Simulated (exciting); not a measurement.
# B2W (P6/mmm) in exciting: single point with PBEsol

Aim: the single point of B2W with PBEsol.

Everything below comes from runs of exciting sodium. Logs are shortened: lines on timing, memory, paths and dates and some standing lists are left out, and cuts for length are marked.

### 1 The structure

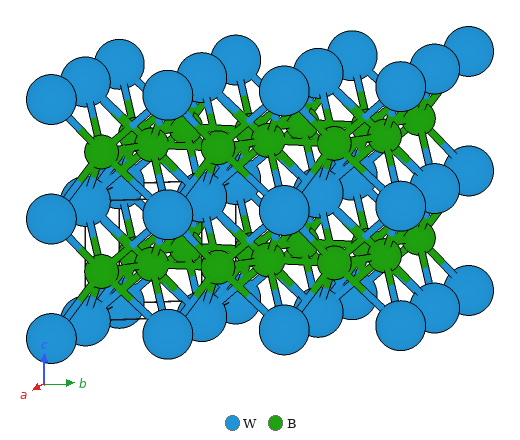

The structure, seen slightly off an axis (tungsten blue, boron green).

### 2 Single point, PBEsol

input.xml reads:

```xml
<input>
  <title>B2W</title>
  <structure speciespath="./" tshift="false">
    <crystal scale="1">
      <basevect>5.706972896370 0.000000000000 0.000000000000</basevect>
      <basevect>-2.853486448185 4.942383506911 0.000000000000</basevect>
      <basevect>0.000000000000 0.000000000000 5.763664680109</basevect>
    </crystal>
    <species speciesfile="W.xml" rmt="2.3">
      <atom coord="0.000000000000 0.000000000000 0.000000000000"/>
    </species>
    <species speciesfile="B.xml" rmt="1.45">
      <atom coord="0.666666666700 0.333333333300 0.500000000000"/>
      <atom coord="0.333333333300 0.666666666700 0.500000000000"/>
    </species>
  </structure>
  <groundstate do="fromscratch" ngridk="7 7 6" rgkmax="6" gmaxvr="14" lmaxapw="10" lmaxmat="10" lmaxvr="8" xctype="GGA_PBE_SOL" stype="Gaussian" swidth="0.00099223" nempty="16" ValenceRelativity="iora*" epsengy="1e-05" epspot="1e-05" maxscl="60" tforce="true" outputlevel="normal"/>
</input>
```

Potentials or basis: all-electron LAPW+lo, shipped species files, valence relativity iora*.

On the command line:

```sh
OMP_NUM_THREADS=1 exciting_smp
```

INFO.OUT:

```text
================================================================================
EXCITING SODIUM started
All units are atomic (Hartree, Bohr, etc.)
================================================================================

********************************************************************************
* Ground-state run starting from atomic densities                              *
********************************************************************************

++++++++++++++++++++++++++++++++++++++++++++++++++++++++++++++++++++++++++++++++
+ Starting initialization                                                      +
++++++++++++++++++++++++++++++++++++++++++++++++++++++++++++++++++++++++++++++++

 Lattice vectors (cartesian) :
      5.7069728964      0.0000000000      0.0000000000
     -2.8534864482      4.9423835069      0.0000000000
      0.0000000000      0.0000000000      5.7636646801

 Reciprocal lattice vectors (cartesian) :
      1.1009663829      0.6356432376     -0.0000000000
      0.0000000000      1.2712864751      0.0000000000
      0.0000000000     -0.0000000000      1.0901372054

 Unit cell volume                           :     162.5702067580
 Brillouin zone volume                      :       1.5258036413

 Species :    1 (W)
     parameters loaded from                 :    W.xml
     name                                   :    tungsten
     nuclear charge                         :     -74.00000000
     electronic charge                      :      74.00000000
     atomic mass                            :  335119.81910000
     muffin-tin radius                      :       2.30000000
     # of radial points in muffin-tin       :     450

     atomic positions (lattice) :
       1 :   0.00000000  0.00000000  0.00000000

 Species :    2 (B)
     parameters loaded from                 :    B.xml
     name                                   :    boron
     nuclear charge                         :      -5.00000000
     electronic charge                      :       5.00000000
     atomic mass                            :   19707.24741000
     muffin-tin radius                      :       1.45000000
     # of radial points in muffin-tin       :     250

     atomic positions (lattice) :
       1 :   0.66666667  0.33333333  0.50000000
       2 :   0.33333333  0.66666667  0.50000000

 Total number of atoms per unit cell        :       3

 Spin treatment                             :    spin-unpolarised

 Number of Bravais lattice symmetries       :      24
 Number of crystal symmetries               :      24

 k-point grid                               :       7    7    6
 Total number of k-points                   :      32
 k-point set is reduced with crystal symmetries

 R^MT_min * |G+k|_max (rgkmax)              :       6.00000000
 Species with R^MT_min                      :       2 (B)
 Maximum |G+k| for APW functions            :       4.13793103
 Maximum |G| for potential and density      :      14.00000000

 G-vector grid sizes                        :      27    27    27
 Total number of G-vectors                  :    7519

 Maximum angular momentum used for
     APW functions                          :      10
     computing H and O matrix elements      :      10
     potential and density                  :       8
     inner part of muffin-tin               :       2

 Total nuclear charge                       :     -84.00000000
 Total electronic charge                    :      84.00000000
 Total core charge                          :      50.00000000
 Total valence charge                       :      34.00000000

 Number of empty states                     :      16
 Total number of valence states             :      34

 Maximum Hamiltonian size                   :     240
 Maximum number of plane-waves              :     205
 Total number of local-orbitals             :      35

 Exchange-correlation type                  :      22
     PBEsol, Phys. Rev. Lett. 100, 136406 (2008)
     Generalised gradient approximation (GGA)

 Smearing scheme                            :    Gaussian
 Smearing width                             :       0.00099223

 Using multisecant Broyden potential mixing

++++++++++++++++++++++++++++++++++++++++++++++++++++++++++++++++++++++++++++++++
+ Ending initialization                                                        +
++++++++++++++++++++++++++++++++++++++++++++++++++++++++++++++++++++++++++++++++

********************************************************************************
* Groundstate module started                                                   *
********************************************************************************
 Output level for this task is set to normal

++++++++++++++++++++++++++++++++++++++++++++++++++++++++++++++++++++++++++++++++
+ Self-consistent loop started                                                 +
++++++++++++++++++++++++++++++++++++++++++++++++++++++++++++++++++++++++++++++++
 Density and potential initialised from atomic data

++++++++++++++++++++++++++++++++++++++++++++++++++++++++++++++++++++++++++++++++
+ SCF iteration number :    1                                                  +
++++++++++++++++++++++++++++++++++++++++++++++++++++++++++++++++++++++++++++++++
 Total energy                               :    -16178.79706059
 _______________________________________________________________
 Fermi energy                               :         0.65928010
 Kinetic energy                             :     18279.56574926
 Coulomb energy                             :    -34130.03818237
 Exchange energy                            :      -322.85339559
 Correlation energy                         :        -5.47123189
[... 280 lines left out ...]
 RMS change in effective potential (target) :  0.139138      ( 0.100000E-04)
 Absolute change in total energy   (target) :   8.79782      ( 0.100000E-04)
 Charge distance                   (target) :  0.327675E-02  ( 0.100000E-04)
 Abs. change in max-nonIBS-force   (target) :   0.00000      ( 0.500000E-04)

++++++++++++++++++++++++++++++++++++++++++++++++++++++++++++++++++++++++++++++++
[... 8 further cycles ...]
+ SCF iteration number :   19                                                  +
++++++++++++++++++++++++++++++++++++++++++++++++++++++++++++++++++++++++++++++++
 Total energy                               :    -16210.86731750
 _______________________________________________________________
 Fermi energy                               :         0.64161747
 Kinetic energy                             :     18256.61175931
 Coulomb energy                             :    -34138.72733849
 Exchange energy                            :      -323.26839017
 Correlation energy                         :        -5.48334814

 DOS at Fermi energy (states/Ha/cell)       :        48.00449882
[... 283 lines left out ...]
 RMS change in effective potential (target) :  0.472567E-06  ( 0.100000E-04)
 Absolute change in total energy   (target) :  0.851376E-05  ( 0.100000E-04)
 Charge distance                   (target) :  0.755160E-08  ( 0.100000E-04)
 Abs. change in max-nonIBS-force   (target) :   0.00000      ( 0.500000E-04)

++++++++++++++++++++++++++++++++++++++++++++++++++++++++++++++++++++++++++++++++
| Convergency criteria checked for the last 2 iterations                       +
| Convergence targets achieved. Performing final SCF iteration                 +
++++++++++++++++++++++++++++++++++++++++++++++++++++++++++++++++++++++++++++++++
 Total energy                               :    -16210.87117441
 _______________________________________________________________
 Fermi energy                               :         0.64161978
 Kinetic energy                             :     18256.61128030
 Coulomb energy                             :    -34138.73061266
 Exchange energy                            :      -323.26849406
 Correlation energy                         :        -5.48334799

 DOS at Fermi energy (states/Ha/cell)       :        48.00535919

 Electron charges :
     core                                   :        50.00000000
     core leakage                           :         0.00161008
     valence                                :        34.00000000
     interstitial                           :         5.76845768
     charge in muffin-tin spheres :
                  atom     1     W          :        71.59026575
                  atom     2     B          :         3.32063829
                  atom     3     B          :         3.32063829
     total charge in muffin-tins            :        78.23154232
     total charge                           :        84.00000000

++++++++++++++++++++++++++++++++++++++++++++++++++++++++++++++++++++++++++++++++
+ Self-consistent loop stopped                                                 +
++++++++++++++++++++++++++++++++++++++++++++++++++++++++++++++++++++++++++++++++
 STATE.OUT is written

--------------------------------------------------------------------------------
- Writing atomic positions and forces                                          -
--------------------------------------------------------------------------------

 Atomic positions (lattice) :
 atom     1   W  :     0.00000000    0.00000000    0.00000000
 atom     2   B  :     0.66666667    0.33333333    0.50000000
 atom     3   B  :     0.33333333    0.66666667    0.50000000

 Total atomic forces including IBS (cartesian) :
 atom     1   W  :     0.00000000   -0.00000000    0.00000000
 atom     2   B  :    -0.00000000   -0.00000000    0.00000000
 atom     3   B  :     0.00000000    0.00000000    0.00000000

 Atomic force components including IBS (cartesian) :
 atom     1   W  :    -0.00000000    0.00000000    0.00000000   HF force
                 :    -0.00000000   -0.00000000   -0.00000000   core correction
                 :    -0.00000000   -0.00000000    0.00000000   IBS correction
 atom     2   B  :     0.00000000   -0.00000000    0.00000000   HF force
                 :    -0.00000000    0.00000000    0.00000000   core correction
                 :     0.00000000    0.00000000    0.00000000   IBS correction
 atom     3   B  :    -0.00000000    0.00000000    0.00000000   HF force
                 :     0.00000000   -0.00000000    0.00000000   core correction
                 :    -0.00000000   -0.00000000    0.00000000   IBS correction

********************************************************************************
* Groundstate module stopped                                                   *
********************************************************************************

--------------------------------------------------------------------------------
- CAUTION! Warnings have been written in file WARNING.OUT !                    -
--------------------------------------------------------------------------------
================================================================================
| EXCITING SODIUM stopped                                                      =
================================================================================
```

It took 5.3 min on 1 thread of Intel Xeon at 2.50GHz (Skylake/Cascade Lake), shared host; peak memory 0.15 GiB.

What came out:

| Quantity | Value |
| --- | --- |
| Free energy | -441120.2776 eV |
| Band gap on the k mesh | none (metal or under the smearing width) |
| All electrons inside the program's atomic spheres | W 71.59; B 3.32 (radii W 2.3, B 1.45 bohr) |

Levels at points of the mesh, in eV from the Fermi level:
| k point | band 14 | band 15 | band 16 | band 17 | band 18 | band 19 | band 20 | band 21 |
| --- | --- | --- | --- | --- | --- | --- | --- | --- |
| (0.00, 0.00, 0.00) | -6.10 | -6.03 | -3.52 | 0.57 | 0.57 | 3.57 | 3.57 | 3.68 |
| (0.00, 0.00, 0.50) | -3.53 | -3.53 | -2.77 | -2.77 | -2.51 | -2.51 | 0.97 | 3.52 |
